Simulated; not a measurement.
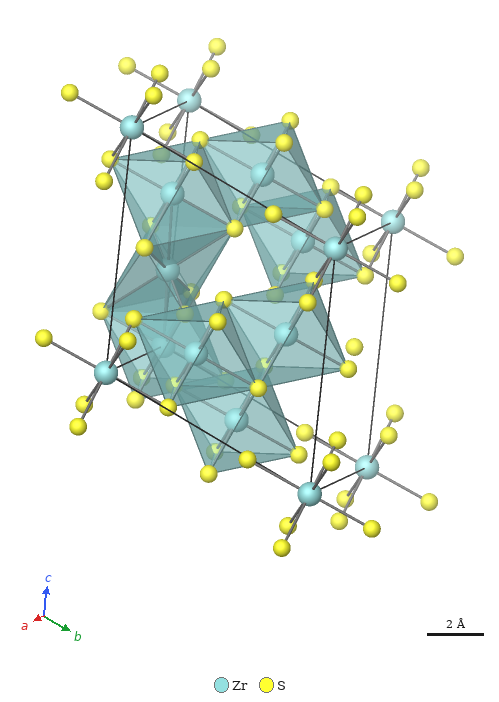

*The starting structure (polyhedral view of the cell of the calculation, seen slightly off an axis; polyhedra are completed across the faces of the cell).*

**Zr₇S₁₆ (charge −4): geometry relaxation (part 1 of 3)**

Zr₇S₁₆ (defect cell, 23 atoms in the cell, total charge −4), computed with DFT PBE+D3(BJ), scalar-relativistic, plane waves, PAW, no spin polarisation.

The structure derives from an entry of the Crystallography Open Database. It belongs to a series of runs on one base structure; here: atom 2 (Zr) set half-way to the vacancy, atoms relaxed in the symmetry of that start.

### What the program printed
```
Warning: output.stress: scf.convergence.dr2_threshold = 1e-7 eV (the SCF's general default) is looser than the 2.3e-9 eV advised for a printed stress (1e-10 eV for each atom of the cell: 23). What an SCF threshold leaves in a stress goes as its square root, and in the free energy as the threshold itself, and one threshold admits the most on a small cell: of the crystals measured, under no hybrid functional and no lock of the moments, on runs that ended without the residual-converged pass, on stresses that held no estimate of that error, the worst erred by over 100 MPa in a component at 1e-7 eV an atom and by under 5 at 1e-10. Every solve of this run answers to scf.convergence.dr2_threshold, and the tensor of one is reported: a single SCF on the reported geometry and on this run's grids (its basis.xc_grid and basis.ecutrho_ratio typed), with scf.convergence.dr2_threshold at 2.3e-9 eV or tighter, prints it and tightens no other solve. Else set scf.convergence.dr2_threshold to 2.3e-9 eV or tighter. The threshold is an SCF's pass mark: one that does not reach it within its budget of iterations ends unconverged, or closes short of it on a stop that the run arms, and scf.convergence.dr2_threshold's page says what that costs each kind of run
Engine: dft, x86_64-unknown-linux-gnu
Pseudopotentials: kind: paw
Pseudopotential: Zr, paw, valence charge 12, recommended cutoff 420 eV (normal), Zr.paw
Pseudopotential: S, paw, valence charge 6, recommended cutoff 420 eV (normal), S.paw
Functional definition: PBE
  parameter kappa = 0.804
  parameter beta = 0.06672455060314922
  exchange = pbe_x(kappa = kappa, mu = beta*pi^2/3)
  correlation = pbe_c(beta = beta)
Crystal: 23 atoms, lattice volume = 523.888 Å³
Basis set: ecut = 420 eV, 10215 PW (Γ), exchange–correlation on 120×120×128 points (8 copies of the dense FFT grid, shifted against one another)
Bands: 115, of which v1, the nominal top of the filled ones, is band 92 counted from 1 (91 counted from 0)
Symmetry: 2 space group operations
Space group: P-1 (ITA 2), of the structure as read, at distance tolerance 8.1e-5 Å
k-points: 36 of 64
Non-local potential: Zr, projectors of the file, l = 0: 3, l = 1: 2, l = 2: 2, l = 3: 2
Non-local potential: S, projectors of the file, l = 0: 2, l = 1: 2, l = 2: 2
PAW form: soft (Blöchl's): semilocal exchange-correlation on the pseudo side does not see the compensation charge
PAW one-centre angular grid: Zr, 590 points (default); XC on 64 Gauss nodes
PAW one-centre angular grid: S, 110 points (default); XC on 64 Gauss nodes
Initial density: superposition of atomic densities (neutral atoms scaled as one to the charged cell's electrons: chi_scale 0, normalization atom), corrected by the library's trained network
Initial wavefunctions: pseudopotential atomic-orbital guess
Functional: x = pbe(κ = 0.804, μ = 0.2195149727645171), c = pbe(β = 0.06672455060314922)
SCF iter   1: F=—  HF=-43719.719425 eV  |F-HF|=—  |Δ(HF+E_count)|=         —  Δρ=3.45e-2  dr2=2.10e1  ethr=1.77e-3  ⟨swp⟩=6.0  Hψ=17164  notcnv=0  defer=29
preconditioner: auto → Resta (q_TF=auto, 2.292 Å⁻¹)  ε∞=6.3  [insulator: Δε(μ)=0.103 eV  Ē_g=7.956 eV  σ=0.050 eV  W_gap=0.83  n_scr=120 (ndim 8)  ℏωp=18.4 eV  f_vac=0.008  D(μ)=0.93/eV (n_scr^D=0)  ε∞_Penn≈6.3]
SCF iter   2: F=—  HF=-43715.191232 eV  |F-HF|=—  |Δ(HF+E_count)|=    4.53e0  Δρ=9.88e-3  dr2=1.06e0  ethr=1.77e-3  ⟨swp⟩=3.0  Hψ=8622  notcnv=0  defer=562
preconditioner: auto → Kerker (q_TF=auto, 2.292 Å⁻¹)  [metal: Δε(μ)=0.012 eV  Ē_g=7.377 eV  σ=0.050 eV  W_gap=0.14  n_scr=120 (ndim 8)  ℏωp=18.4 eV  f_vac=0.010  D(μ)=13.13/eV (n_scr^D=78)]
SCF iter   3: F=—  HF=-43714.961226 eV  |F-HF|=—  |Δ(HF+E_count)|=   2.30e-1  Δρ=5.48e-3  dr2=2.91e-1  ethr=5.75e-4  ⟨swp⟩=2.9  Hψ=6809  notcnv=0  defer=552
SCF iter   4: F=—  HF=-43714.894047 eV  |F-HF|=—  |Δ(HF+E_count)|=   6.72e-2  Δρ=1.31e-3  dr2=3.58e-2  ethr=1.58e-4  ⟨swp⟩=2.0  Hψ=6101  notcnv=0  defer=552
SCF iter   5: F=—  HF=-43714.893316 eV  |F-HF|=—  |Δ(HF+E_count)|=   7.31e-4  Δρ=7.38e-4  dr2=4.77e-3  ethr=1.94e-5  ⟨swp⟩=2.0  Hψ=5289  notcnv=0  defer=552
SCF iter   6: F=—  HF=-43714.892899 eV  |F-HF|=—  |Δ(HF+E_count)|=   4.17e-4  Δρ=1.87e-4  dr2=4.85e-4  ethr=2.59e-6  ⟨swp⟩=2.2  Hψ=6449  notcnv=0  defer=544
SCF iter   7: F=—  HF=-43714.893117 eV  |F-HF|=—  |Δ(HF+E_count)|=   2.17e-4  Δρ=7.91e-5  dr2=6.27e-5  ethr=2.64e-7  ⟨swp⟩=2.0  Hψ=5365  notcnv=0  defer=544
SCF iter   8: F=-43714.893143 eV  HF=-43714.893142 eV  |F-HF|=8.42e-7  |Δ(HF+E_count)|=   2.56e-5  Δρ=1.82e-5  dr2=3.52e-6  ethr=5.43e-9  ⟨swp⟩=18.1  Hψ=44079  notcnv=0
SCF 1 converged in 8 iterations: F = -43714.893143 eV  dr2 = 3.52e-6
  greatest PAW one-centre occupation: 0.996 electrons in one spin orbital (limit 2), on the Zr atom at site 1 (counted from 0), in its partial waves of l = 0
relax step   1: F+E_penalty+E_count = -43714.89314298 eV  Δ(F+E_penalty+E_count) = +0.000e0 eV  max|allowed force component| = 1.878e1 eV/Å  Δτ_max = 0.0000 Å  (8 SCF iters, dr2 threshold 1.00e-5 eV, accepted)
Initial density: handed on by an earlier stage of this run
Initial wavefunctions: those handed on with the density
iter 1 solved again at ethr=5.34e-4 eV; its pass at ethr=3.10e-3 eV (dr2=9.82e-1 eV) is discarded
SCF iter   1: F=—  HF=-43722.175293 eV  |F-HF|=—  |Δ(HF+E_count)|=         —  Δρ=1.06e-2  dr2=1.02e0  ethr=5.34e-4  ⟨swp⟩=1.0  Hψ=15261  notcnv=0  defer=248
preconditioner: auto → Resta (q_TF=auto, 2.292 Å⁻¹)  ε∞=7.3  [insulator: Δε(μ)=0.422 eV  Ē_g=7.312 eV  σ=0.050 eV  W_gap=1.00  n_scr=120 (ndim 8)  ℏωp=18.4 eV  f_vac=0.004  D(μ)=0.00/eV (n_scr^D=0)  ε∞_Penn≈7.3]
SCF iter   2: F=—  HF=-43721.947099 eV  |F-HF|=—  |Δ(HF+E_count)|=   2.28e-1  Δρ=3.65e-3  dr2=9.11e-2  ethr=5.34e-4  ⟨swp⟩=2.8  Hψ=6194  notcnv=0  defer=248
SCF iter   3: F=—  HF=-43721.926371 eV  |F-HF|=—  |Δ(HF+E_count)|=   2.07e-2  Δρ=1.54e-3  dr2=1.36e-2  ethr=4.95e-5  ⟨swp⟩=2.0  Hψ=6437  notcnv=0  defer=558
SCF iter   4: F=—  HF=-43721.923947 eV  |F-HF|=—  |Δ(HF+E_count)|=   2.42e-3  Δρ=4.18e-4  dr2=1.89e-3  ethr=7.40e-6  ⟨swp⟩=2.0  Hψ=5900  notcnv=0  defer=558
SCF iter   5: F=—  HF=-43721.923888 eV  |F-HF|=—  |Δ(HF+E_count)|=   5.87e-5  Δρ=1.56e-4  dr2=2.63e-4  ethr=1.03e-6  ⟨swp⟩=2.1  Hψ=5773  notcnv=0  defer=559
SCF iter   6: F=-43721.923906 eV  HF=-43721.923919 eV  |F-HF|=1.26e-5  |Δ(HF+E_count)|=   3.10e-5  Δρ=6.72e-5  dr2=4.43e-5  ethr=5.43e-8  ⟨swp⟩=14.9  Hψ=37253  notcnv=0
SCF 2 converged in 6 iterations: F = -43721.923906 eV  dr2 = 4.43e-5
  greatest PAW one-centre occupation: 0.996 electrons in one spin orbital (limit 2), on the Zr atom at site 5 (counted from 0), in its partial waves of l = 0
relax step   2: F+E_penalty+E_count = -43721.92390650 eV  Δ(F+E_penalty+E_count) = -7.031e0 eV  max|allowed force component| = 9.118e0 eV/Å  Δτ_max = 0.1966 Å  (6 SCF iters, dr2 threshold 1.00e-4 eV, accepted)
iter 1 solved again at ethr=3.11e-4 eV; its pass at ethr=3.10e-3 eV (dr2=5.71e-1 eV) is discarded
SCF iter   1: F=—  HF=-43725.332405 eV  |F-HF|=—  |Δ(HF+E_count)|=         —  Δρ=7.56e-3  dr2=5.58e-1  ethr=3.11e-4  ⟨swp⟩=1.6  Hψ=14712  notcnv=0  defer=577
preconditioner: auto → Resta (q_TF=auto, 2.292 Å⁻¹)  ε∞=7.4  [insulator: Δε(μ)=0.471 eV  Ē_g=7.267 eV  σ=0.050 eV  W_gap=1.00  n_scr=120 (ndim 8)  ℏωp=18.4 eV  f_vac=0.005  D(μ)=0.00/eV (n_scr^D=0)  ε∞_Penn≈7.4]
SCF iter   2: F=—  HF=-43725.212089 eV  |F-HF|=—  |Δ(HF+E_count)|=   1.20e-1  Δρ=2.80e-3  dr2=4.80e-2  ethr=3.03e-4  ⟨swp⟩=3.6  Hψ=7062  notcnv=0  defer=577
SCF iter   3: F=—  HF=-43725.200564 eV  |F-HF|=—  |Δ(HF+E_count)|=   1.15e-2  Δρ=1.26e-3  dr2=1.21e-2  ethr=2.61e-5  ⟨swp⟩=2.3  Hψ=6076  notcnv=0  defer=587
SCF iter   4: F=—  HF=-43725.198628 eV  |F-HF|=—  |Δ(HF+E_count)|=   1.94e-3  Δρ=2.42e-4  dr2=6.37e-4  ethr=6.59e-6  ⟨swp⟩=2.1  Hψ=6785  notcnv=0  defer=587
iter 5 did not close the SCF: its close was put off for the readings that it lacked (scf_convergence_deferred on its scf_iter line)
SCF iter   5: F=-43725.198657 eV  HF=-43725.198652 eV  |F-HF|=4.62e-6  |Δ(HF+E_count)|=   2.42e-5  Δρ=5.63e-5  dr2=3.87e-5  ethr=3.46e-7  ⟨swp⟩=2.0  Hψ=5602  notcnv=0  defer=587
SCF iter   6: F=-43725.198668 eV  HF=-43725.198667 eV  |F-HF|=1.38e-6  |Δ(HF+E_count)|=   1.46e-5  Δρ=1.47e-5  dr2=1.94e-6  ethr=2.10e-8  ⟨swp⟩=14.3  Hψ=36142  notcnv=0
SCF 3 converged in 6 iterations: F = -43725.198668 eV  dr2 = 1.94e-6
relax step   3: F+E_penalty+E_count = -43725.19866839 eV  Δ(F+E_penalty+E_count) = -3.275e0 eV  max|allowed force component| = 2.679e0 eV/Å  Δτ_max = 0.1950 Å  (6 SCF iters, dr2 threshold 1.00e-4 eV, accepted)
iter 1 solved again at ethr=1.53e-4 eV; its pass at ethr=3.10e-3 eV (dr2=2.82e-1 eV) is discarded
SCF iter   1: F=—  HF=-43726.458902 eV  |F-HF|=—  |Δ(HF+E_count)|=         —  Δρ=6.84e-3  dr2=2.79e-1  ethr=1.53e-4  ⟨swp⟩=1.1  Hψ=13278  notcnv=0  defer=570
preconditioner: auto → Resta (q_TF=auto, 2.292 Å⁻¹)  ε∞=7.3  [insulator: Δε(μ)=0.547 eV  Ē_g=7.320 eV  σ=0.050 eV  W_gap=1.00  n_scr=120 (ndim 8)  ℏωp=18.4 eV  f_vac=0.007  D(μ)=0.00/eV (n_scr^D=0)  ε∞_Penn≈7.3]
SCF iter   2: F=—  HF=-43726.412226 eV  |F-HF|=—  |Δ(HF+E_count)|=   4.67e-2  Δρ=3.56e-3  dr2=5.68e-2  ethr=1.52e-4  ⟨swp⟩=3.0  Hψ=5588  notcnv=0  defer=570
SCF iter   3: F=—  HF=-43726.404935 eV  |F-HF|=—  |Δ(HF+E_count)|=   7.29e-3  Δρ=1.16e-3  dr2=8.80e-3  ethr=3.09e-5  ⟨swp⟩=2.1  Hψ=7457  notcnv=0  defer=572
SCF iter   4: F=—  HF=-43726.404781 eV  |F-HF|=—  |Δ(HF+E_count)|=   1.53e-4  Δρ=1.60e-4  dr2=2.19e-4  ethr=4.78e-6  ⟨swp⟩=2.0  Hψ=6529  notcnv=0  defer=572
iter 5 did not close the SCF: its close was put off for the readings that it lacked (scf_convergence_deferred on its scf_iter line)
SCF iter   5: F=-43726.404860 eV  HF=-43726.404854 eV  |F-HF|=6.26e-6  |Δ(HF+E_count)|=   7.27e-5  Δρ=3.85e-5  dr2=1.54e-5  ethr=1.19e-7  ⟨swp⟩=2.0  Hψ=6610  notcnv=0  defer=572
SCF iter   6: F=-43726.404864 eV  HF=-43726.404864 eV  |F-HF|=6.33e-7  |Δ(HF+E_count)|=   9.58e-6  Δρ=1.03e-5  dr2=1.24e-6  ethr=8.40e-9  ⟨swp⟩=14.3  Hψ=35032  notcnv=0
SCF 4 converged in 6 iterations: F = -43726.404864 eV  dr2 = 1.24e-6
relax step   4: F+E_penalty+E_count = -43726.40486431 eV  Δ(F+E_penalty+E_count) = -1.206e0 eV  max|allowed force component| = 1.067e0 eV/Å  Δτ_max = 0.1948 Å  (6 SCF iters, dr2 threshold 1.00e-4 eV, accepted)
SCF iter   1: F=—  HF=-43726.888676 eV  |F-HF|=—  |Δ(HF+E_count)|=         —  Δρ=6.29e-3  dr2=2.12e-1  ethr=1.49e-3  ⟨swp⟩=4.0  Hψ=8754  notcnv=0  defer=582
preconditioner: auto → Resta (q_TF=auto, 2.292 Å⁻¹)  ε∞=7.2  [insulator: Δε(μ)=0.487 eV  Ē_g=7.353 eV  σ=0.050 eV  W_gap=1.00  n_scr=120 (ndim 8)  ℏωp=18.4 eV  f_vac=0.010  D(μ)=0.00/eV (n_scr^D=0)  ε∞_Penn≈7.2]
SCF iter   2: F=—  HF=-43726.851896 eV  |F-HF|=—  |Δ(HF+E_count)|=   3.68e-2  Δρ=3.48e-3  dr2=6.26e-2  ethr=1.15e-4  ⟨swp⟩=1.4  Hψ=4812  notcnv=0  defer=582
SCF iter   3: F=—  HF=-43726.841949 eV  |F-HF|=—  |Δ(HF+E_count)|=   9.95e-3  Δρ=7.90e-4  dr2=6.13e-3  ethr=3.40e-5  ⟨swp⟩=2.1  Hψ=6984  notcnv=0  defer=582
SCF iter   4: F=—  HF=-43726.841324 eV  |F-HF|=—  |Δ(HF+E_count)|=   6.25e-4  Δρ=2.67e-4  dr2=4.23e-4  ethr=3.33e-6  ⟨swp⟩=2.0  Hψ=6175  notcnv=0  defer=582
SCF iter   5: F=—  HF=-43726.841457 eV  |F-HF|=—  |Δ(HF+E_count)|=   1.33e-4  Δρ=8.00e-5  dr2=4.05e-5  ethr=2.30e-7  ⟨swp⟩=2.0  Hψ=5065  notcnv=0  defer=582
SCF iter   6: F=-43726.841478 eV  HF=-43726.841479 eV  |F-HF|=7.43e-7  |Δ(HF+E_count)|=   2.23e-5  Δρ=2.52e-5  dr2=6.84e-6  ethr=2.20e-8  ⟨swp⟩=16.6  Hψ=40630  notcnv=0
SCF 5 converged in 6 iterations: F = -43726.841478 eV  dr2 = 6.84e-6
relax step   5: F+E_penalty+E_count = -43726.84147833 eV  Δ(F+E_penalty+E_count) = -4.366e-1 eV  max|allowed force component| = 4.762e-1 eV/Å  Δτ_max = 0.1946 Å  (6 SCF iters, dr2 threshold 9.83e-5 eV, accepted)
SCF iter   1: F=—  HF=-43727.002134 eV  |F-HF|=—  |Δ(HF+E_count)|=         —  Δρ=8.93e-3  dr2=3.15e-1  ethr=1.42e-3  ⟨swp⟩=5.2  Hψ=10752  notcnv=0  defer=141
preconditioner: auto → Resta (q_TF=auto, 2.292 Å⁻¹)  ε∞=7.2  [insulator: Δε(μ)=0.570 eV  Ē_g=7.366 eV  σ=0.050 eV  W_gap=1.00  n_scr=120 (ndim 8)  ℏωp=18.4 eV  f_vac=0.014  D(μ)=0.00/eV (n_scr^D=0)  ε∞_Penn≈7.2]
SCF iter   2: F=—  HF=-43726.940741 eV  |F-HF|=—  |Δ(HF+E_count)|=   6.14e-2  Δρ=4.65e-3  dr2=7.30e-2  ethr=1.71e-4  ⟨swp⟩=2.8  Hψ=6710  notcnv=0  defer=584
SCF iter   3: F=—  HF=-43726.933090 eV  |F-HF|=—  |Δ(HF+E_count)|=   7.65e-3  Δρ=7.70e-4  dr2=3.21e-3  ethr=3.97e-5  ⟨swp⟩=2.0  Hψ=5354  notcnv=0  defer=584
SCF iter   4: F=—  HF=-43726.932732 eV  |F-HF|=—  |Δ(HF+E_count)|=   3.58e-4  Δρ=2.49e-4  dr2=6.64e-4  ethr=1.75e-6  ⟨swp⟩=2.0  Hψ=5374  notcnv=0  defer=584
SCF iter   5: F=—  HF=-43726.932765 eV  |F-HF|=—  |Δ(HF+E_count)|=   3.30e-5  Δρ=7.17e-5  dr2=4.23e-5  ethr=3.61e-7  ⟨swp⟩=2.0  Hψ=5410  notcnv=0  defer=584
SCF iter   6: F=-43726.932778 eV  HF=-43726.932778 eV  |F-HF|=6.37e-7  |Δ(HF+E_count)|=   1.29e-5  Δρ=2.54e-5  dr2=6.82e-6  ethr=1.95e-8  ⟨swp⟩=16.6  Hψ=40913  notcnv=0
SCF 6 converged in 6 iterations: F = -43726.932778 eV  dr2 = 6.82e-6
relax step   6: F+E_penalty+E_count = -43726.93277776 eV  Δ(F+E_penalty+E_count) = -9.130e-2 eV  max|allowed force component| = 1.554e-1 eV/Å  Δτ_max = 0.2000 Å  (6 SCF iters, dr2 threshold 3.60e-5 eV, accepted)
SCF iter   1: F=—  HF=-43726.962203 eV  |F-HF|=—  |Δ(HF+E_count)|=         —  Δρ=3.43e-3  dr2=3.99e-2  ethr=2.70e-4  ⟨swp⟩=4.0  Hψ=8574  notcnv=0  defer=595
preconditioner: auto → Resta (q_TF=auto, 2.292 Å⁻¹)  ε∞=7.2  [insulator: Δε(μ)=0.534 eV  Ē_g=7.367 eV  σ=0.050 eV  W_gap=1.00  n_scr=120 (ndim 8)  ℏωp=18.4 eV  f_vac=0.012  D(μ)=0.00/eV (n_scr^D=0)  ε∞_Penn≈7.2]
SCF iter   2: F=—  HF=-43726.956727 eV  |F-HF|=—  |Δ(HF+E_count)|=   5.48e-3  Δρ=1.82e-3  dr2=9.90e-3  ethr=2.17e-5  ⟨swp⟩=1.9  Hψ=6437  notcnv=0  defer=595
SCF iter   3: F=—  HF=-43726.956091 eV  |F-HF|=—  |Δ(HF+E_count)|=   6.36e-4  Δρ=3.46e-4  dr2=9.76e-4  ethr=5.38e-6  ⟨swp⟩=2.7  Hψ=6196  notcnv=0  defer=595
SCF iter   4: F=—  HF=-43726.955245 eV  |F-HF|=—  |Δ(HF+E_count)|=   8.46e-4  Δρ=1.07e-4  dr2=8.47e-5  ethr=5.30e-7  ⟨swp⟩=2.0  Hψ=5272  notcnv=0  defer=595
SCF iter   5: F=—  HF=-43726.955262 eV  |F-HF|=—  |Δ(HF+E_count)|=   1.70e-5  Δρ=2.70e-5  dr2=8.15e-6  ethr=4.60e-8  ⟨swp⟩=2.0  Hψ=5240  notcnv=0  defer=595
SCF iter   6: F=-43726.955263 eV  HF=-43726.955264 eV  |F-HF|=8.98e-7  |Δ(HF+E_count)|=   2.19e-6  Δρ=1.22e-5  dr2=1.86e-6  ethr=1.40e-9  ⟨swp⟩=16.0  Hψ=33963  notcnv=0
SCF 7 converged in 6 iterations: F = -43726.955263 eV  dr2 = 1.86e-6
relax step   7: F+E_penalty+E_count = -43726.95526294 eV  Δ(F+E_penalty+E_count) = -2.249e-2 eV  max|allowed force component| = 1.313e-1 eV/Å  Δτ_max = 0.0680 Å  (6 SCF iters, dr2 threshold 2.57e-6 eV, accepted)
```

Run time: the PBE+D3(BJ) relaxation behind this (23 atoms in its input) took 3.5 min on 4 threads of Intel Xeon 6975P-C (Granite Rapids), with a peak memory of 2.7 GiB. The command was `dft run input.yaml --threads 4 --pin off --max-ram 9216MiB --backend cpu --events-out ev --progress --plain --runs-dir out`. The host was shared, and the program was a development build.
